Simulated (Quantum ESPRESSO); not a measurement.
Geometry relaxation, with input and output: TiAl$_{3}$ (part 2 of 2)

The same run, continued: TiAl$_{3}$ (4 atoms in the cell); Kohn-Sham DFT of a periodic cell, PBEsol, GBRV 1.5 PBEsol, no spin polarisation (Quantum ESPRESSO 7.5); cutoff 612.26 eV, 7×7×7 k-mesh, fermi-dirac of 0.05 eV. The structure derives from a Materials Project entry.

Geometry of the input (Å; fractional positions):
```
-1.9302  1.9302  4.2807
1.9302  -1.9302  4.2807
1.9302  1.9302  -4.2807
Ti 0.0000  0.0000  0.0000
Al 0.2500  0.7500  0.5000
Al 0.7500  0.2500  0.5000
Al 0.5000  0.5000  0.0000
```

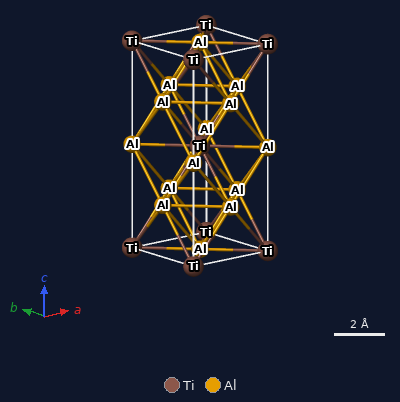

Fig. 1: The input geometry (ball-and-stick view of the cell 2 times as large as that of the calculation, set on its symmetry axes, seen at an oblique angle). An atom can appear more than once, as a periodic image.

**Log, continued**
```
   -46.8841 -23.3187 -23.3071 -23.2139   0.3924   5.2386   6.7233   6.8055
     7.8057   8.1106   8.5822  10.9148  11.2727  12.1481  12.7953  12.8992
    13.1303

          k = 0.5636 0.3758 0.0847 (  2210 PWs)   bands (ev):

   -46.8832 -23.3258 -23.3165 -23.2126   1.9317   4.3353   5.6834   6.6027
     7.0632   7.9836   8.3237  10.8284  11.2394  11.5412  12.3139  12.7751
    13.1379

          k = 0.7515 0.5636 0.0847 (  2195 PWs)   bands (ev):

   -46.8829 -23.3250 -23.3245 -23.2120   3.5252   4.1378   4.3720   6.1612
     6.5055   7.9141   8.3890  11.1228  11.1434  11.5395  12.3592  12.7714
    13.1136

          k = 0.3758 0.0000 0.1694 (  2191 PWs)   bands (ev):

   -46.8843 -23.3192 -23.3024 -23.2146   0.3121   4.7414   6.0455   7.1055
     8.4699   8.7410   9.2407  10.4260  11.4263  12.0580  12.7627  13.6812
    14.0097

          k = 0.5636 0.1879 0.1694 (  2202 PWs)   bands (ev):

   -46.8837 -23.3272 -23.3063 -23.2136   1.4872   3.5338   5.8759   6.7645
     7.8484   8.6928   8.9875  11.0444  11.1112  11.9661  12.4316  13.3731
    13.8640

          k = 0.7515 0.3758 0.1694 (  2192 PWs)   bands (ev):

   -46.8832 -23.3259 -23.3166 -23.2129   2.7037   3.3923   5.0660   6.2956
     7.4545   8.2309   8.8703  10.7100  11.1030  11.5988  12.4917  13.2674
    14.0978

          k = 0.1879-0.1879 0.1694 (  2186 PWs)   bands (ev):

   -46.8846 -23.3083 -23.3079 -23.2150  -0.0955   5.2113   6.7470   7.4735
     8.0280   8.4341   9.1770  10.9490  11.1173  11.8015  12.5504  13.3333
    14.2076

          k = 0.5636 0.0000 0.2541 (  2205 PWs)   bands (ev):

   -46.8839 -23.3278 -23.3018 -23.2142   1.4834   3.0720   5.8008   6.5467
     8.3206   9.1066   9.7071  10.9683  11.5486  11.9227  12.5761  13.7027
    13.8755

          k = 0.7515 0.1879 0.2541 (  2198 PWs)   bands (ev):

   -46.8837 -23.3272 -23.3063 -23.2139   1.9120   3.0194   5.3700   7.0787
     7.6377   8.8091   9.5689  10.7330  11.0627  11.9753  12.5030  14.3199
    14.4065

          k = 0.9394 0.3758 0.2541 (  2196 PWs)   bands (ev):

   -46.8836 -23.3178 -23.3173 -23.2137   1.5471   4.3663   5.1907   6.0523
     8.1870   8.1946   9.2027  10.8062  10.9845  11.8561  12.8123  13.0695
    15.1558

          k = 0.1879-0.3758 0.2541 (  2197 PWs)   bands (ev):

   -46.8841 -23.3187 -23.3071 -23.2145   0.7075   4.5022   5.5405   7.3637
     7.6589   8.9428   9.0752  10.8671  11.1651  12.0463  12.9726  13.2620
    14.1463

          k = 0.3758 0.3758 0.1694 (  2203 PWs)   bands (ev):

   -46.8836 -23.3179 -23.3171 -23.2133   1.0999   5.3132   5.5477   6.9959
     7.4172   7.5117   8.6199  11.0884  11.3301  11.6554  12.2001  12.6665
    13.5297

          k = 0.5636 0.5636 0.1694 (  2190 PWs)   bands (ev):

   -46.8829 -23.3250 -23.3245 -23.2119   2.8958   4.7478   4.8812   5.7062
     7.0564   7.8516   7.9859  10.9460  10.9987  11.2573  12.3620  12.5417
    13.2261

          k =-0.0000-0.0000 0.1694 (  2177 PWs)   bands (ev):

   -46.8850 -23.3037 -23.3037 -23.2158  -0.5083   4.9871   7.8225   8.1531
     8.1531   8.4015  10.2150  10.8238  10.8238  11.1584  11.9886  13.4657
    13.4657

          k = 0.5636 0.3758 0.2541 (  2197 PWs)   bands (ev):

   -46.8832 -23.3259 -23.3166 -23.2127   2.2110   3.7906   5.7907   6.5101
     7.2230   7.5838   8.8191  10.6779  11.1629  11.6629  12.1222  13.0282
    14.2643

          k = 0.7515 0.5636 0.2541 (  2186 PWs)   bands (ev):

   -46.8829 -23.3248 -23.3247 -23.2119   3.2252   4.3097   4.5598   6.0178
     6.9511   7.7926   8.4455  10.5516  11.1406  11.1991  12.3305  12.6137
    13.2880

          k =-0.0000-0.1879 0.2541 (  2199 PWs)   bands (ev):

   -46.8848 -23.3086 -23.3034 -23.2160  -0.0962   4.3213   6.6579   8.2012
     8.2776   8.9867   9.7485  10.3454  11.1880  11.6036  12.5335  13.9367
    14.0057

          k =-0.0000-0.3758 0.3389 (  2193 PWs)   bands (ev):

   -46.8843 -23.3193 -23.3025 -23.2154   0.7809   3.8699   4.9518   8.0332
     8.3248   9.0770   9.7112  10.5086  11.2908  12.1762  12.6148  14.2126
    14.4720

          k = 0.1879-0.1879 0.3389 (  2189 PWs)   bands (ev):

   -46.8846 -23.3083 -23.3080 -23.2161   0.3846   3.7465   6.3679   7.0585
     8.6721   9.3635   9.5268  10.5704  10.9100  12.4816  13.1472  13.4039
    14.7078

          k =-0.0000 0.7515-0.1694 (  2195 PWs)   bands (ev):

   -46.8839 -23.3278 -23.3018 -23.2145   2.0218   2.6623   4.6270   7.6573
     8.2778   9.0693   9.8844  10.9752  11.3930  12.0388  12.7292  13.4920
    13.6040

          k =-1.1273-0.3758-0.1694 (  2197 PWs)   bands (ev):

   -46.8841 -23.3188 -23.3072 -23.2152   1.3027   3.5008   4.8305   7.0107
     8.5629   9.2235   9.7258  10.6187  10.9456  12.1635  13.4686  13.8751
    14.8031

          k = 0.0000 0.5636-0.0847 (  2197 PWs)   bands (ev):

   -46.8839 -23.3278 -23.3017 -23.2140   1.1863   3.6303   5.3190   7.4289
     8.4391   8.6046   9.3422  10.9993  11.4773  12.3317  12.7738  13.0777
    13.3803

          k = 0.1879 0.7515-0.0847 (  2191 PWs)   bands (ev):

   -46.8837 -23.3272 -23.3064 -23.2141   2.4632   2.7531   4.3297   7.4537
     8.2128   8.8853   9.4058  10.9860  11.0667  11.6688  12.9982  13.4337
    13.9958

          k =-0.9394-0.3758-0.0847 (  2183 PWs)   bands (ev):

   -46.8836 -23.3177 -23.3175 -23.2141   2.1990   3.4431   4.9907   5.5044
     8.7407   8.8441   9.3264  10.6089  10.9731  11.5964  13.7216  14.0574
    14.5112

          k =-0.0000 0.3758-0.0000 (  2202 PWs)   bands (ev):

   -46.8843 -23.3192 -23.3024 -23.2142   0.1514   5.2091   6.5208   7.3371
     7.6952   8.6771   8.8995  10.5697  11.1482  12.9251  13.0397  13.1023
    13.2753

          k = 0.1879 0.5636-0.0000 (  2215 PWs)   bands (ev):

   -46.8837 -23.3272 -23.3063 -23.2135   1.3383   3.9465   5.2723   7.8938
     7.9616   8.0877   8.6936  11.0649  11.3917  11.6696  12.8274  12.9323
    13.1123

          k = 0.3758 0.7515-0.0000 (  2193 PWs)   bands (ev):

   -46.8832 -23.3259 -23.3166 -23.2130   3.0462   3.2789   4.5698   6.0964
     7.9953   8.3701   8.6365  10.8962  11.1820  11.4481  13.0192  13.2443
    13.5657

          k =-0.0000-0.0000 0.3389 (  2197 PWs)   bands (ev):

   -46.8850 -23.3039 -23.3039 -23.2171  -0.0171   3.4229   7.5531   8.2533
     8.2533   9.2686  10.2651  10.4175  10.4175  11.3479  12.8530  14.2683
    14.2683

          k =-0.0000-0.1879 0.4236 (  2198 PWs)   bands (ev):

   -46.8848 -23.3087 -23.3035 -23.2171   0.5316   2.9099   6.3205   8.3168
     8.3411   9.4552   9.9589  10.2754  10.6709  12.4189  13.2143  14.4765
    14.8270

          k =-0.0000 0.9394-0.0847 (  2195 PWs)   bands (ev):

   -46.8843 -23.3194 -23.3026 -23.2160   1.4704   2.8432   4.4919   8.2818
     8.5511   9.2225  10.0347  10.5625  10.8868  12.6054  13.2105  14.0918
    14.2151

          k =-1.1273-0.1879-0.0847 (  2186 PWs)   bands (ev):

   -46.8846 -23.3084 -23.3082 -23.2169   1.0994   2.5186   6.1652   6.7828
     9.3088   9.5975   9.9486   9.9570  10.7283  13.5854  13.6658  14.0646
    14.9787

          k = 0.0000 0.7515 0.0000 (  2188 PWs)   bands (ev):

   -46.8839 -23.3278 -23.3018 -23.2146   2.4053   2.5651   3.9441   8.2834
     8.5900   8.6876   9.8265  10.9884  11.6083  12.1550  12.3567  13.2834
    13.2930

          k = 0.1879 0.9394 0.0000 (  2184 PWs)   bands (ev):

   -46.8841 -23.3188 -23.3072 -23.2155   1.8620   2.7555   4.6273   6.8877
     9.1202   9.2158   9.9138  10.3955  10.9479  12.3517  13.5633  14.3310
    14.4961

          k =-0.0000-0.0000 0.5083 (  2190 PWs)   bands (ev):

   -46.8850 -23.3040 -23.3040 -23.2181   0.7227   2.1369   7.3732   8.3557
     8.3557   9.1808  10.1151  10.1151  10.3065  12.2811  13.7473  15.2996
    15.2997

          k =-0.0000 1.1273-0.0000 (  2202 PWs)   bands (ev):

   -46.8848 -23.3088 -23.3036 -23.2176   1.1453   2.0298   6.2016   8.3055
     8.3422   9.8337   9.9492  10.0914  10.4280  12.8762  14.1857  14.7566
    14.9778

     the Fermi energy is     9.3636 ev

!    total energy              =    -139.25754715 Ry
     estimated scf accuracy    <          3.3E-11 Ry
     smearing contrib. (-TS)   =      -0.00108999 Ry
     internal energy E=F+TS    =    -139.25645716 Ry

     The total energy is F=E-TS. E is the sum of the following terms:
     one-electron contribution =     -61.64781746 Ry
     hartree contribution      =      38.27488280 Ry
     xc contribution           =     -30.75788374 Ry
     ewald contribution        =     -85.12563875 Ry

     convergence has been achieved in  10 iterations

     negative rho (up, down):  4.632E-04 0.000E+00

     Forces acting on atoms (cartesian axes, Ry/au):

     atom    1 type  1   force =    -0.00000000   -0.00000000   -0.00000000
     atom    2 type  2   force =    -0.00000000   -0.00000000   -0.00000000
     atom    3 type  2   force =    -0.00000000   -0.00000000   -0.00000000
     atom    4 type  2   force =     0.00000000    0.00000000    0.00000000

     Total force =     0.000000     Total SCF correction =     0.000000

     Computing stress (Cartesian axis) and pressure

     negative rho (up, down):  4.632E-04 0.000E+00
          total   stress  (Ry/bohr**3)                   (kbar)     P=      -28.01
  -0.00023919   0.00000000   0.00000000          -35.19        0.00        0.00
   0.00000000  -0.00023919  -0.00000000            0.00      -35.19       -0.00
   0.00000000  -0.00000000  -0.00009281            0.00       -0.00      -13.65

     BFGS Geometry Optimization
     Energy error            =      7.5E-63 Ry
     Gradient error          =      4.1E-32 Ry/Bohr

     bfgs converged in   1 scf cycles and   0 bfgs steps
     (criteria: energy <  1.0E-05 Ry, force <  4.0E-04 Ry/Bohr)

     End of BFGS Geometry Optimization

     Final energy             =    -139.2575471494 Ry
Begin final coordinates

ATOMIC_POSITIONS (crystal)
Ti               0.0000000000        0.0000000000        0.0000000000
Al               0.2500000000        0.7500000000        0.5000000000
Al               0.7500000000        0.2500000000        0.5000000000
Al               0.5000000000        0.5000000000        0.0000000000
End final coordinates

=------------------------------------------------------------------------------=
   JOB DONE.
=------------------------------------------------------------------------------=
```

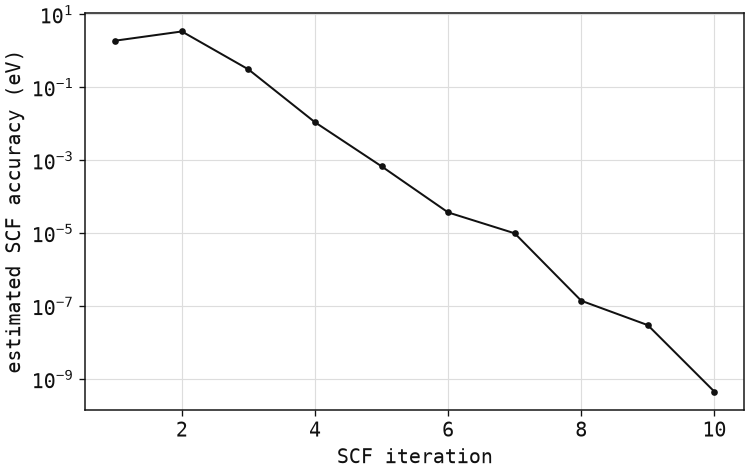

Fig. 2: Convergence of the self-consistent field: estimated SCF accuracy against the iteration. The field takes 10 iterations in all.

**Summary**

| quantity | value |
| --- | --- |
| outcome | converged |
| space group (tolerance 0.01 Å) | I4/mmm (139) |
| electrons treated | 21 |
| free energy | −1894.6955 eV |
| Fermi energy | 9.364 eV |
| gap on the k-point mesh | none (metallic) |
| pressure | −2.80 GPa |
| final volume | 63.79 Å³ |
| largest force (length of the vector) | under 0.001 eV/Å |
| wall time | 29 s (CPU time 58 s) |
| peak memory | 0.34 GiB |

**Notes**

Notes on the run: negative rho. Points of doubt noted for this run: coarse mesh.

Hardware used: 2 MPI ranks of Arm Neoverse V1. The host was shared with other jobs.
